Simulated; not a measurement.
# What a change does: geometry relaxation on TiO₂

System: TiO₂ (6 atoms in the cell).
Method of run A: Kohn-Sham DFT of a periodic cell, PBE, built-in PAW earlier set, no spin polarisation.

The structure derives from an entry of the Crystallography Open Database. Text and figures count atoms from 1; the logs count them from 0 in places.

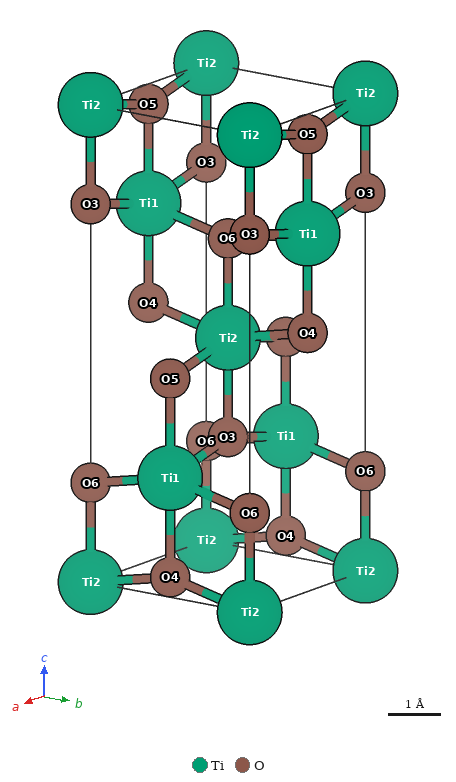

Figure 1. The structure as given in the input (ball-and-stick view of the cell 2 times as large as that of the calculation, set on its symmetry axes, seen at an oblique angle; atoms are numbered from 1 in the order of the input). An atom can appear more than once, as a periodic image. Near neighbours in the periodic cell (some may lie outside the picture): Ti has 6 O at 1.93 to 1.98 Å; O has 3 Ti at 1.93 to 1.98 Å.

### Input file, run A
```yaml
crystal:
  lattice:
    - [-1.8921, 1.8921, 4.7573]
    - [1.8921, -1.8921, 4.7573]
    - [1.8921, 1.8921, -4.7573]
  atoms:
    - { symbol: Ti, position: [0.75, 0.25, 0.5] }
    - { symbol: Ti, position: [0.0, 0.0, 0.0] }
    - { symbol: O, position: [0.7919, 0.7919, 0.0] }
    - { symbol: O, position: [0.5419, 0.0419, 0.5] }
    - { symbol: O, position: [0.9581, 0.4581, 0.5] }
    - { symbol: O, position: [0.2081, 0.2081, 0.0] }
hamiltonian:
  xc: pbe
  pseudopotentials: { kind: paw, level: accurate }
kpoints:
  mp_grid: { grid: [10, 10, 10] }
scf:
  occupations: { method: fermi_dirac, width: 0.05 }
output:
  forces: true
  stress: true
  eigenvalues: true
  write_density: true
  write_potential: true
  elf: true
  volumetric_format: npy
relax:
  f_tol: 0.01
  max_steps: 40
  cell: { stress_tol: 0.05 }
```

Launched with:
```bash
dft run input.yaml --threads 2 --pin off --max-ram 5632MiB --backend cpu --events-out ev --progress --plain --runs-dir out
```

Hardware: 2 threads of Arm Neoverse V2, 24 GiB of memory available, shared host.

### Output, shortened to warnings, some set-up lines, iterations and results (run A)
```
Warning: O: the frozen core of the record relaxes in the run; the density that this induces, of no net charge, counts in the energy, the forces and the stress and is in none of the fields that output.write_density writes, but for the moments of the core's response to a field; where the core is relaxed in the converged state, core_induced_density.tsv beside their files holds, by atom and radius, …
Basis set: ecut = 910 eV, 4271 PW (Γ), exchange–correlation on 108×108×108 points (8 copies of the dense FFT grid, shifted against one another)
Symmetry: 16 space group operations
k-points: 102 of 1000
Initial density: superposition of atomic densities (chi_scale 0.1, normalization cell, long waves kept (reshape's long-wave potential 0.00 eV rms))
[...]
SCF iter   1: F=—  HF=-7280.409619 eV  |F-HF|=—  |Δ(HF+E_count)|=         —  Δρ=1.33e-1  dr2=1.33e1  ethr=3.10e-3  ⟨swp⟩=5.7  Hψ=11184  notcnv=0
SCF iter   2: F=—  HF=-7282.436385 eV  |F-HF|=—  |Δ(HF+E_count)|=    2.03e0  Δρ=2.56e-1  dr2=4.31e1  ethr=3.10e-3  ⟨swp⟩=4.1  Hψ=8247  notcnv=0  defer=180  recentre
SCF iter   3: F=—  HF=-7277.936880 eV  |F-HF|=—  |Δ(HF+E_count)|=    4.50e0  Δρ=5.15e-2  dr2=2.02e0  ethr=3.10e-3  ⟨swp⟩=3.6  Hψ=7618  notcnv=0
SCF iter   4: F=—  HF=-7277.634167 eV  |F-HF|=—  |Δ(HF+E_count)|=   3.03e-1  Δρ=1.66e-2  dr2=1.34e-1  ethr=3.10e-3  ⟨swp⟩=2.4  Hψ=5805  notcnv=0  defer=142
SCF iter   5: F=—  HF=-7277.639386 eV  |F-HF|=—  |Δ(HF+E_count)|=   5.22e-3  Δρ=1.19e-2  dr2=1.13e-1  ethr=2.78e-4  ⟨swp⟩=2.0  Hψ=3495  notcnv=0  defer=152
[... 32 lines ...]
SCF iter   4: F=—  HF=-7277.646748 eV  |F-HF|=—  |Δ(HF+E_count)|=   6.89e-9  Δρ=1.95e-6  dr2=1.67e-9  ethr=7.47e-11  ⟨swp⟩=2.1  Hψ=4226  notcnv=0
SCF iter   5: F=—  HF=-7277.646748 eV  |F-HF|=—  |Δ(HF+E_count)|=   2.75e-8  Δρ=7.81e-7  dr2=3.45e-10  ethr=3.48e-12  ⟨swp⟩=2.0  Hψ=4560  notcnv=0
SCF iter   6: F=-7277.646748 eV  HF=-7277.646748 eV  |F-HF|=5.28e-11  |Δ(HF+E_count)|=   5.09e-9  Δρ=1.29e-7  dr2=7.63e-12  ethr=1.00e-12  ⟨swp⟩=5.0  Hψ=16185  notcnv=0
SCF 5 converged in 6 iterations: F = -7277.646748 eV  dr2 = 7.63e-12
relax step   5: F+E_penalty+E_count = -7277.64674828 eV  Δ(F+E_penalty+E_count) = -7.009e-4 eV  max|allowed force component| = 4.857e-3 eV/Å  Δτ_max = 0.0000 Å  P = +0.023 …
basis re-selected at this cell: Δ(F+E_penalty+E_count) = -7.009e-4 eV, ΔP = +0.037 GPa vs the last step (what re-selecting the basis moved, of the pressure what is left beyond the Pulay correction that the steps carried, after the strain that the cell walked since its last selection, with what the …
SCF converged after 6 iterations
Free energy (F): -7277.646748 eV
Harris-Foulkes:  -7277.646748 eV  (|F-HF|=5.28e-11)
Internal energy: -7277.646748 eV  (E = F + TS)
E sigma→0 (E₀):  -7277.646748 eV
Fermi energy:    8.018844 eV
--- Per-component energies (eV) ---
  E_band       = -474.557155
  E_kinetic    = 1975.842337
  E_local      = -4896.710037  (includes V_loc(G=0)·N_el)
  E_nonlocal   = 750.271412
  E_hartree    = 1429.379002
  E_xc         = -734.154761
  E_vxc        = -913.446098  (∫ρ·V_xc dr)
  E_paw        = -2511.901861  (= ΣΔE_a, less E_core_relax)
  E_vpaw       = -249.273054  (= ΣTr[D̂ρ^β], less what the cores' own moments, if any, meet on the grid)
  E_core_relax = -0.000214  (the energy of the cores' relaxation)
  E_aug_tail   = 0.000165  (compensation charges beyond the density's cutoff)
  E_ewald      = -3290.372791
  E_smearing   = -0.000000  (= −TS)
  E_closure    = -0.000000  (closes the sum)
  Σ components = -7277.646748   (vs F -7277.646748, Δ=0.00e0)
--- Forces (eV/Å), atoms counted from 1 ---
  atom   1  Ti    -0.00000000    -0.00000000     0.00000000
  atom   2  Ti    -0.00000000    -0.00000000     0.00000000
  atom   3  O      0.00000000    -0.00000000     0.00485729
  atom   4  O      0.00000000    -0.00000000     0.00485729
  atom   5  O     -0.00000000     0.00000000    -0.00485729
  atom   6  O      0.00000000     0.00000000    -0.00485729
  max |Σ_I F_I| component: 2.95e-17 eV/Å
--- Stress (GPa, compression-positive) ---
        0.015098       0.000000       0.000000
        0.000000       0.015098       0.000000
        0.000000      -0.000000       0.038142
  P = ⅓ Tr σ = 0.0228 GPa (0.228 kbar)
--- Relaxed structure (4 steps of the walk, 4 accepted, 1 SCFs on fresh bases) ---
[...]
```

For run B the input was changed thus:
```diff
-  pseudopotentials: { kind: paw, level: accurate }
+  pseudopotentials: { kind: nc, accuracy: stringent }
```

How does run B compare with run A?

The total energies belong to different models, so their difference says nothing on which is more stable or more accurate. The gap on the mesh goes from 2.12 to 2.16 eV. The number of SCF iterations is the same.

### Output, shortened to warnings, some set-up lines, iterations and results (run B)
```
Basis set: ecut = 1251.723767 eV, 6819 PW (Γ), exchange–correlation on 128×128×128 points (8 copies of the dense FFT grid, shifted against one another)
Symmetry: 16 space group operations
k-points: 102 of 1000
Initial density: superposition of atomic densities (chi_scale 0.1, normalization cell, long waves kept (reshape's long-wave potential 0.00 eV rms))
[...]
SCF iter   1: F=—  HF=-5045.567866 eV  |F-HF|=—  |Δ(HF+E_count)|=         —  Δρ=6.94e-2  dr2=3.24e0  ethr=3.10e-3  ⟨swp⟩=6.2  Hψ=12151  notcnv=0
SCF iter   2: F=—  HF=-5045.106213 eV  |F-HF|=—  |Δ(HF+E_count)|=   4.62e-1  Δρ=6.59e-2  dr2=2.29e0  ethr=3.10e-3  ⟨swp⟩=2.1  Hψ=5959  notcnv=0  defer=167
SCF iter   3: F=—  HF=-5044.883734 eV  |F-HF|=—  |Δ(HF+E_count)|=   2.22e-1  Δρ=3.24e-2  dr2=7.67e-1  ethr=3.10e-3  ⟨swp⟩=3.4  Hψ=5744  notcnv=0  defer=176
SCF iter   4: F=—  HF=-5044.786743 eV  |F-HF|=—  |Δ(HF+E_count)|=   9.70e-2  Δρ=1.60e-2  dr2=1.82e-1  ethr=1.60e-3  ⟨swp⟩=1.9  Hψ=4222  notcnv=0  defer=162
SCF iter   5: F=—  HF=-5044.764961 eV  |F-HF|=—  |Δ(HF+E_count)|=   2.18e-2  Δρ=2.91e-3  dr2=5.18e-3  ethr=3.79e-4  ⟨swp⟩=2.0  Hψ=4529  notcnv=0  defer=162
[... 32 lines ...]
SCF iter   4: F=—  HF=-5044.792788 eV  |F-HF|=—  |Δ(HF+E_count)|=   2.06e-9  Δρ=1.82e-6  dr2=1.15e-9  ethr=9.57e-12  ⟨swp⟩=2.0  Hψ=4692  notcnv=0
SCF iter   5: F=—  HF=-5044.792788 eV  |F-HF|=—  |Δ(HF+E_count)|=   1.19e-9  Δρ=1.15e-6  dr2=6.97e-10  ethr=2.40e-12  ⟨swp⟩=3.1  Hψ=6261  notcnv=0
SCF iter   6: F=-5044.792788 eV  HF=-5044.792788 eV  |F-HF|=4.55e-12  |Δ(HF+E_count)|=  1.68e-10  Δρ=3.23e-7  dr2=4.77e-11  ethr=1.00e-12  ⟨swp⟩=7.8  Hψ=18857  notcnv=0
SCF 5 converged in 6 iterations: F = -5044.792788 eV  dr2 = 4.77e-11
relax step   5: F+E_penalty+E_count = -5044.79278780 eV  Δ(F+E_penalty+E_count) = -2.401e-4 eV  max|allowed force component| = 6.714e-3 eV/Å  Δτ_max = 0.0000 Å  P = -0.002 …
basis re-selected at this cell: Δ(F+E_penalty+E_count) = -2.401e-4 eV, ΔP = +0.012 GPa vs the last step (what re-selecting the basis moved, of the pressure what is left beyond the Pulay correction that the steps carried, after the strain that the cell walked since its last selection, with what the …
SCF converged after 6 iterations
Free energy (F): -5044.792788 eV
Harris-Foulkes:  -5044.792788 eV  (|F-HF|=4.55e-12)
Internal energy: -5044.792788 eV  (E = F + TS)
E sigma→0 (E₀):  -5044.792788 eV
Fermi energy:    8.126536 eV
--- Per-component energies (eV) ---
  E_band       = -469.988404
  E_kinetic    = 2466.102928
  E_local      = -4433.929746  (includes V_loc(G=0)·N_el)
  E_nonlocal   = -242.443392
  E_hartree    = 1389.117486
  E_xc         = -932.247795
  E_vxc        = -1037.953124  (∫ρ·V_xc dr)
  E_ewald      = -3291.392269
  E_smearing   = -0.000000  (= −TS)
  E_closure    = -0.000000  (closes the sum)
  Σ components = -5044.792788   (vs F -5044.792788, Δ=0.00e0)
--- Forces (eV/Å), atoms counted from 1 ---
  atom   1  Ti     0.00000000    -0.00000000    -0.00000000
  atom   2  Ti    -0.00000000    -0.00000000     0.00000000
  atom   3  O      0.00000000     0.00000000     0.00671449
  atom   4  O      0.00000000    -0.00000000     0.00671449
  atom   5  O     -0.00000000    -0.00000000    -0.00671449
  atom   6  O      0.00000000     0.00000000    -0.00671449
  max |Σ_I F_I| component: 2.78e-17 eV/Å
--- Stress (GPa, compression-positive) ---
        0.007708      -0.000000       0.000000
       -0.000000       0.007708      -0.000000
        0.000000       0.000000      -0.020105
  P = ⅓ Tr σ = -0.0016 GPa (-0.016 kbar)
--- Relaxed structure (4 steps of the walk, 4 accepted, 1 SCFs on fresh bases) ---
  F+E_penalty+E_count = -5044.79278780 eV   max|allowed force component| = 6.714e-3 eV/Å   (the final SCF, on the basis selected at the relaxed cell)
  cell:  # Å, volume = 69.8950 Å³
    - [-1.898516876285298, 1.898516876285298, 4.847940796882517]
    - [1.898516876285298, -1.898516876285298, 4.847940796882517]
    - [1.898516876285298, 1.898516876285298, -4.847940796882517]
  atoms:
    - { symbol: Ti, position: [0.7499999999999999, 0.25000000000000006, 0.49999999999999994] }
    - { symbol: Ti, position: [-1.5193522551103982e-20, -1.5193522551103898e-20, 7.832901419146662e-35] }
[...]
```

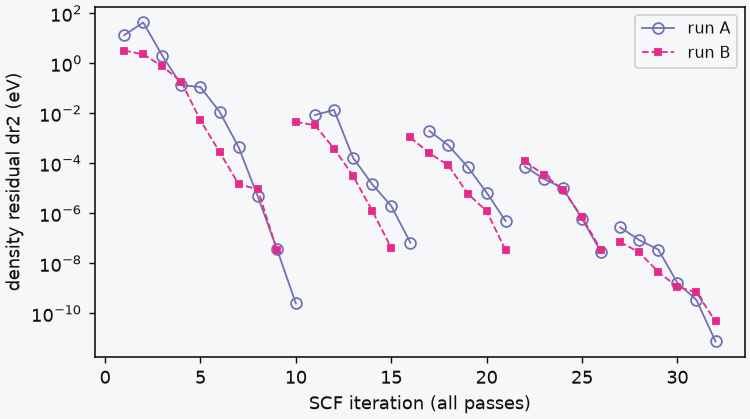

Figure 2. Convergence of the two runs: density residual dr2 against the SCF iteration. A break in a curve parts two SCF passes. Run A takes 32 iterations in all, and run B takes 32.

### The two runs side by side

| quantity | run A | run B |
| --- | --- | --- |
| outcome | converged | converged |
| free energy per atom (eV) | −1212.9411 | −840.7988 |
| gap on the mesh (eV) | 2.12 | 2.16 |
| pressure (GPa) | 0.02 | 0.00 |
| volume per atom (Å³) | 11.66 | 11.65 |
| largest force (eV/Å) | 0.005 | 0.007 |
| SCF iterations | 32 | 32 |
| irreducible k-points | 102 | 102 |
| wall time (shared host) | 2.1 min | 2.6 min |
